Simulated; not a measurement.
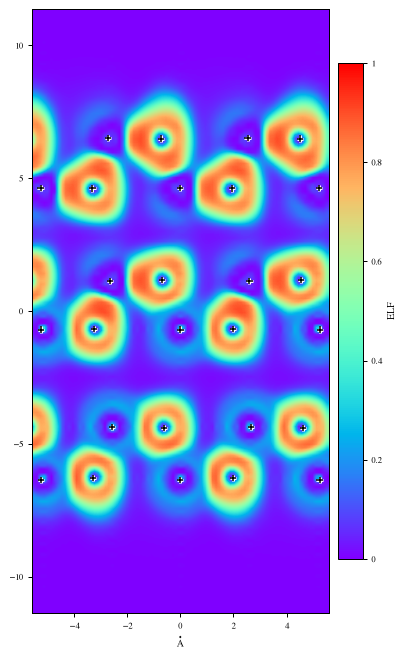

The electron localisation function on a plane through atoms (crosses mark nuclei in the plane).

These are results of DFT PBE, scalar-relativistic, plane waves, PAW, not measurements.

Candidates:
A. InGaP$_{2}$, a = 4.05 Å, b = 4.05 Å, c = 19.94 Å, α = 90.00°, β = 90.00°, γ = 120.00°. Space group R3m; a cell that goes back to a database of computed crystals (as listed there, or changed since), not necessarily the ambient phase.
B. AlGaN$_{2}$ (interface cell), a = 3.22 Å, b = 5.24 Å, c = 29.68 Å, α = 90.00°, β = 90.00°, γ = 90.00°. 

Which candidate gave the map?

Candidate B: AlGaN$_{2}$ on the (100) plane of the calculation cell, a cut from vacuum to vacuum, which holds Ga, N and Al. Al–N (1.91 Å): the ELF peaks at about 0.90 between the atoms: a shared but strongly polarised pair.

Of two timed runs behind this (inputs of 4 to 24 atoms), the shorter took 58 s of wall time and the longer 3.2 min, on 2 to 4 threads of Intel Xeon 6975P-C (Granite Rapids) or Intel Xeon at 2.7 GHz. The hosts were shared, and the program was a development build.
